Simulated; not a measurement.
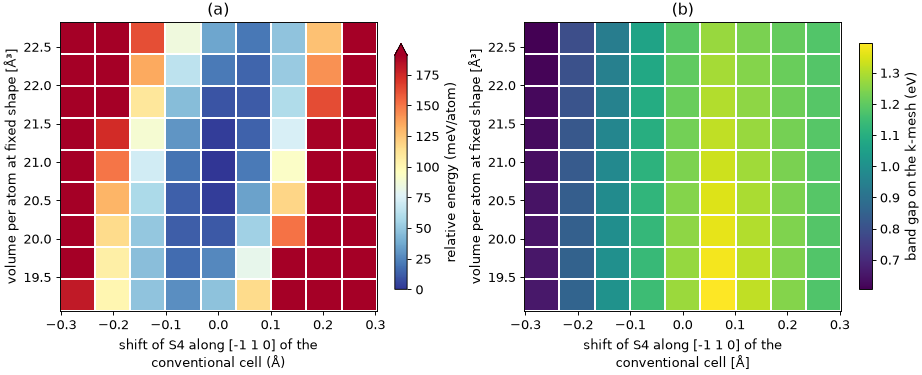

Cu₂WS₄ (P-42m, No. 111; 7 atoms in the cell). The energy is mapped over a free internal coordinate and the cell. The first coordinate is: shift of S4 along [-1 1 0] of the conventional cell, Cartesian (−0.71 0.71 0), its symmetry partners moved as symmetry demands (measured in the relaxed cell); the second: volume per atom at fixed shape. Nothing is relaxed (all other coordinates fixed). The grid has 9 × 9 points. Points are written as (first, second). Energies: meV/atom, counted from the lowest grid point. These are results of DFT PBE+D3(BJ), scalar-relativistic, plane waves, PAW, not measurements. Settings: cutoff 520 eV, k-mesh 6×6×6, gaussian smearing 0.05 eV, no spin polarisation.

Panel (a) is the energy and panel (b) the computed band gap on the k-mesh on the same grid.

Drawn: one coloured cell a grid point, one colour for all values above the top of the scale.

Q: How does the band gap on the k-mesh vary over the map, and what is it at the lowest grid point?

A: It runs from 0.60 eV at (−0.269 Å, 22.62 Å³) to 1.39 eV at (0.067 Å, 19.27 Å³). At the lowest grid point, (0.000 Å, 20.94 Å³), it is 1.24 eV.

Run time: the run behind this (7 atoms in its input) took 11 min on 4 threads of Arm Neoverse V2. Command: `dft run input.yaml --threads 4 --pin off --max-ram 8192MiB --backend cpu --events-out ev --progress --plain --runs-dir out`. The host was shared, so the time is rough. The program was a development build.
